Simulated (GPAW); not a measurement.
# ZnSe (Stilleite) (F-43m) in GPAW: equation of state

How stiff is ZnSe (Stilleite) in PBE, and what volume does it want? The cell is scaled to several volumes.

Program: GPAW 26.7.0. These are calculated values, not measurements. Logs are shortened: lines on timing, memory, paths and dates and some standing lists are left out, and cuts for length are marked. The log counts tension as positive stress, the text compression.

## 1. Starting point

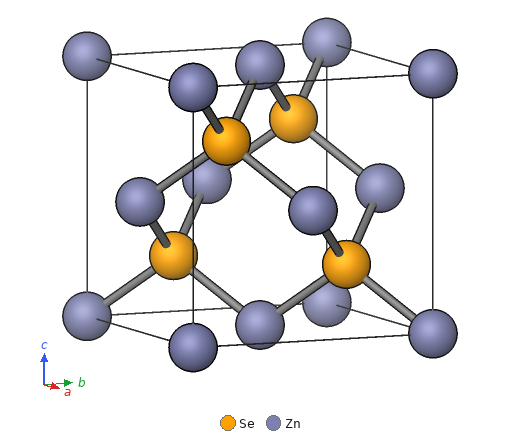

The structure, seen slightly off an axis (selenium orange, zinc blue).

## 2. Equation of state, PBE

run.py reads:

```python
from ase import Atoms
from ase.eos import EquationOfState
from ase.io import Trajectory
from ase.units import GPa
from gpaw import GPAW, PW

atoms = Atoms(['Se', 'Zn'],
              cell=[[0.0, 2.8338, 2.8338],
                    [2.8338, 0.0, 2.8338],
                    [2.8338, 2.8338, 0.0]],
              scaled_positions=[[0.75, 0.75, 0.75],
                                [0.0, 0.0, 0.0]],
              pbc=True)

traj = Trajectory('eos.traj', 'w')
volumes, energies = [], []
for x in [0.94, 0.96, 0.98, 1.0, 1.02, 1.04, 1.06]:
    a = atoms.copy()
    a.set_cell(atoms.cell * x**(1 / 3), scale_atoms=True)
    calc = GPAW(mode=PW(600),
                xc='PBE',
                kpts={'size': (8, 8, 8), 'gamma': True},
                occupations={'name': 'fermi-dirac', 'width': 0.05},
                nbands=18,
                convergence={'density': 1e-05, 'energy': 1e-05},
                maxiter=150,
                txt=f'eos-{x:.2f}.txt')
    a.calc = calc
    energies.append(a.get_potential_energy(force_consistent=True))
    volumes.append(a.get_volume())
    p = -a.get_stress()[:3].mean() / GPa
    calc.write(f'eos-{x:.2f}.gpw')
    traj.write(a)
    print(f'{x:.2f} {volumes[-1]:10.4f} A^3 {energies[-1]:14.6f} eV {p:9.3f} GPa', flush=True)

v0, e0, B = EquationOfState(volumes, energies, eos='birchmurnaghan').fit()
print(f'V0 = {v0:.4f} A^3, E0 = {e0:.6f} eV, B0 = {B / GPa:.2f} GPa')
```

Potentials or basis: GPAW PAW data sets (gpaw-data 1.2.1), pw.

Command:

```sh
$ OMP_NUM_THREADS=1 python run.py
```

The program printed:

```text
__  _  _
 | _ |_)|_||  |
 |__||  | ||/\| - 26.7.0

Input parameters:
  mode=PW(ecut=600.0),
  convergence={'density': 1e-05, 'energy': 1e-05},
  kpts=MonkhorstPack(size=(8, 8, 8), gamma=True),
  maxiter=150,
  nbands=18,
  occupations=Occupations(name='fermi-dirac', width=0.05),
  xc=XC(name='PBE')

Diagonalizing LCAO Hamiltonian
Converting LCAO to pw mode

                    Se

       Zn

Atoms  # Å, Bohr magnetons
|   | symbol |        x |        y |        z |    initial magnetic moments |
|---|--------|----------|----------|----------|-----------------------------|
| 0 |     Se | 4.163927 | 4.163927 | 4.163927 | ( 0.0000,  0.0000,  0.0000) |
| 1 |     Zn | 0.000000 | 0.000000 | 0.000000 | ( 0.0000,  0.0000,  0.0000) |

Unit cell  # Å
| periodic |        x |        y |        z |  lengths |    angles |
|----------|----------|----------|----------|----------|-----------|
|      yes | 0.000000 | 2.775951 | 2.775951 | 3.925788 | 60.000000 |
|      yes | 2.775951 | 0.000000 | 2.775951 | 3.925788 | 60.000000 |
|      yes | 2.775951 | 2.775951 | 0.000000 | 3.925788 | 60.000000 |

Number of symmetries: 24
Symmetry operations  # r_c * U_cc + t_c -> r_c
|    | kind |            matrix            |
|----|------|------------------------------|
|  0 |  E   |  1, 0, 0,  0, 1, 0,  0, 0, 1 |
|  1 |  σ   |  1, 0, 0,  0, 0, 1,  0, 1, 0 |
|  2 |  σ   |  1, 0,-1,  0, 1,-1,  0, 0,-1 |
|  3 |  C3  |  1, 0,-1,  0, 0,-1,  0, 1,-1 |
|  4 |  C3  |  1,-1, 0,  0,-1, 1,  0,-1, 0 |
|  5 |  σ   |  1,-1, 0,  0,-1, 0,  0,-1, 1 |
|  6 |  σ   |  0, 1, 0,  1, 0, 0,  0, 0, 1 |
|  7 |  C3  |  0, 1, 0,  0, 0, 1,  1, 0, 0 |
|  8 |  C2  |  0, 1,-1,  1, 0,-1,  0, 0,-1 |
|  9 |  S4  |  0, 1,-1,  0, 0,-1,  1, 0,-1 |
| 10 |  C3  |  0, 0, 1,  1, 0, 0,  0, 1, 0 |
| 11 |  σ   |  0, 0, 1,  0, 1, 0,  1, 0, 0 |
| 12 |  S4  |  0, 0,-1,  1, 0,-1,  0, 1,-1 |
| 13 |  C3  |  0, 0,-1,  0, 1,-1,  1, 0,-1 |
| 14 |  S4  |  0,-1, 1,  1,-1, 0,  0,-1, 0 |
| 15 |  C2  |  0,-1, 1,  0,-1, 0,  1,-1, 0 |
| 16 |  C3  |  0,-1, 0,  1,-1, 0,  0,-1, 1 |
| 17 |  S4  |  0,-1, 0,  0,-1, 1,  1,-1, 0 |
| 18 |  S4  | -1, 1, 0, -1, 0, 1, -1, 0, 0 |
| 19 |  C3  | -1, 1, 0, -1, 0, 0, -1, 0, 1 |
| 20 |  C3  | -1, 0, 1, -1, 1, 0, -1, 0, 0 |
| 21 |  S4  | -1, 0, 1, -1, 0, 0, -1, 1, 0 |
| 22 |  σ   | -1, 0, 0, -1, 1, 0, -1, 0, 1 |
| 23 |  C2  | -1, 0, 0, -1, 0, 1, -1, 1, 0 |

BZ-sampling:
  Number of BZ points: 512
  Number of IBZ points: 29

  Monkhorst-Pack size: [8, 8, 8]
  Monkhorst-Pack shift: [0.0625, 0.0625, 0.0625]

K-points  # in reciprocal-cell coordinates
|     |                                coordinates |     weight |
|-----|--------------------------------------------|------------|
|   0 | (  0.00000000,   0.00000000,   0.00000000) | 0.00195312 |
|   1 | (  0.12500000,   0.12500000,   0.00000000) | 0.01171875 |
|   2 | (  0.12500000,   0.12500000,   0.12500000) | 0.01562500 |
|   3 | (  0.25000000,   0.12500000,   0.12500000) | 0.02343750 |
|   4 | (  0.25000000,   0.25000000,   0.00000000) | 0.01171875 |
|   5 | (  0.25000000,   0.25000000,   0.12500000) | 0.04687500 |
|   6 | (  0.25000000,   0.25000000,   0.25000000) | 0.01562500 |
|   7 | (  0.37500000,   0.25000000,  -0.37500000) | 0.04687500 |
|   8 | (  0.37500000,   0.25000000,   0.12500000) | 0.04687500 |
|   9 | (  0.37500000,   0.25000000,   0.25000000) | 0.04687500 |
| ... |                                            |            |
|  28 | (  0.50000000,   0.50000000,   0.50000000) | 0.00781250 |

Plane wave coefficients: 1458
Cutoff: 600.0 eV

Spin-components: 1 (collinear spins)
Bands:           18
Projectors:      11
Spin-degeneracy: 2
Datatype:        complex128

Density:
  Valence electrons: 18.0
  Components: 1
  Grid points: [24 24 24]
  Charge: 0.0  # |e|

Potential:
  Grid points: [24 24 24]

species:
  Se:
    name:    Selenium
    Z:       34.0
    valence: 6
    core:    28
    charge:  0.0  # [|e|]
    compensation charges:
      type: gauss
      rc: 0.27  # [Å]
      lmax: 2
    cutoffs:
      filter: 1.77  # [Å]
      core: 2.67  # [Å]
    projectors
    | kind |    occ | energy [eV] | rcut [Å] |
    |------|--------|-------------|----------|
    |   4s |  2.000 |     -17.277 |    0.847 |
    |   4p |  4.000 |      -6.512 |    1.005 |
    |    s |        |       9.935 |    0.847 |
    |    p |        |      20.699 |    1.005 |
    |    d |        |       0.000 |    0.847 |

    Using partial waves for Se as LCAO basis

  Zn:
    name:    Zinc
    Z:       30.0
    valence: 12
    core:    18
    charge:  0.0  # [|e|]
    compensation charges:
      type: gauss
      rc: 0.37  # [Å]
      lmax: 2
    cutoffs:
      filter: 2.14  # [Å]
      core: 2.28  # [Å]
    projectors
    | kind |    occ | energy [eV] | rcut [Å] |
    |------|--------|-------------|----------|
    |   4s |  2.000 |      -5.977 |    1.286 |
    |   4p |  0.000 |      -1.117 |    1.270 |
    |   3d | 10.000 |     -10.142 |    1.180 |
    |    s |        |      21.234 |    1.286 |
    |    p |        |      26.095 |    1.270 |
    |    d |        |      17.070 |    1.180 |

    Using partial waves for Zn as LCAO basis

Reference energy: -114964.858784  # eV

eigensolver:
  PPCG
  Converge bands: occupied
  niter=2

density mixing:
  MSR1-Mixer
  Pratt-step length: 0.05
  Maximum mixing coefficient: 0.75
  Old densities: 10
  SVD Regularization: 0.005
  Good broyden scale: 1.0
  Trust region scale: 1.0
  Backstep threshold: 4.0
  History deletion threshold: 6.0
  Fourier metric: weight=20.0, sigma=0.015

occupation numbers:
  Fermi-Dirac:
    width: 0.0500  # eV

poisson solver:
  ecut: 4800.0  # eV

xc functional:
  name: PBE with 2 nearest neighbor stencil

convergence criteria:
- Maximum integral of absolute [dens]ity change: 1e-05 electrons / valence electron
- Maximum [total energy] change in last 3 cyles: 1e-05 eV / valence electron
- Maximum integral of absolute [eigenst]ate change: 4e-08 eV^2 / valence electron
maximum number of iterations: 150

SCF iterations
|iter     | |      energy | eigst |  dens |
|---------|-|-------------|-------|-------|
|iter:   1| |   -6.262539 | -0.22 |       |
|iter:   2| |   -6.205585 | -2.18 | -1.24 |
|iter:   3| |   -6.025434 | -1.68 | -1.29 |
|iter:   4| |   -6.026124 | -2.65 | -1.83 |
|iter:   5| |   -6.027414 | -3.73 | -2.32 |
|iter:   6| |   -6.027431 | -4.44 | -3.02 |
|iter:   7| |   -6.027454c| -5.38 | -3.53 |
|iter:   8| |   -6.027459c| -5.99 | -3.94 |
|iter:   9| |   -6.027459c| -7.56c| -5.14c|

Converged in 9 steps
Energy contributions relative to reference atoms: (reference = -114964.858784)

Energy contributions:
  Kinetic:          17.181585
  Coulomb:         -14.348649
  Zero:             -0.044191
  External:          0.000000
  Xc:               -8.816205
  Entropy:          -0.000000
  Spinorbit:         0.000000
  ----------------------------
  Free energy:      -6.027459
  Extrapolated:     -6.027459

dipole moment: (-6.806370, -6.806370, -6.806370)  # |e|*Ang

Fermi level: 5.373
Eigenvalues  # (at kpt = [0.000, 0.000, 0.000])
| band index |      eig [eV] | occ [0-2] |
|------------|---------------|-----------|
|          0 |        -9.098 |     2.000 |
|          1 |        -2.195 |     2.000 |
|          2 |        -2.195 |     2.000 |
|          3 |        -2.195 |     2.000 |
|          4 |        -1.772 |     2.000 |
|          5 |        -1.772 |     2.000 |
[... 10 lines left out ...]
|         16 |        17.776 |     0.000 |
|         17 |        17.776 |     0.000 |

Gap: 1.553 eV
Transition (v -> c):
  (s=0, k=0, n=8, [0.00, 0.00, 0.00]) -> (s=0, k=0, n=9, [0.00, 0.00, 0.00])
No difference between direct/indirect transitions

Stress tensor  # eV/Ang^3
|         x |         y |         z |
|-----------|-----------|-----------|
| -0.042472 | -0.000000 | -0.000000 |
| -0.000000 | -0.042472 |  0.000000 |
| -0.000000 |  0.000000 | -0.042472 |

# Writing to eos-0.94.gpw (mode='')
```

It took 2 min on 1 thread of Arm Neoverse V1, shared host; peak memory 0.24 GiB.

Results:

```yaml
Equilibrium_volume: 23.55 Å³/atom
Bulk_modulus: 57 GPa
Pressure_derivative_of_the_bulk_modulus: 4.5
```

Energy against volume, from the lowest point:
```tsv
volume (Å³/atom)	energy (meV/atom)
21.391	41.89
21.846	25.02
22.301	12.86
22.757	4.92
23.212	0.75
23.667	0.00
24.122	2.30
```

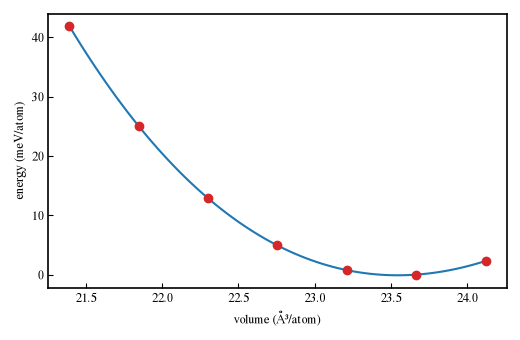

Energy against volume with the fitted curve.
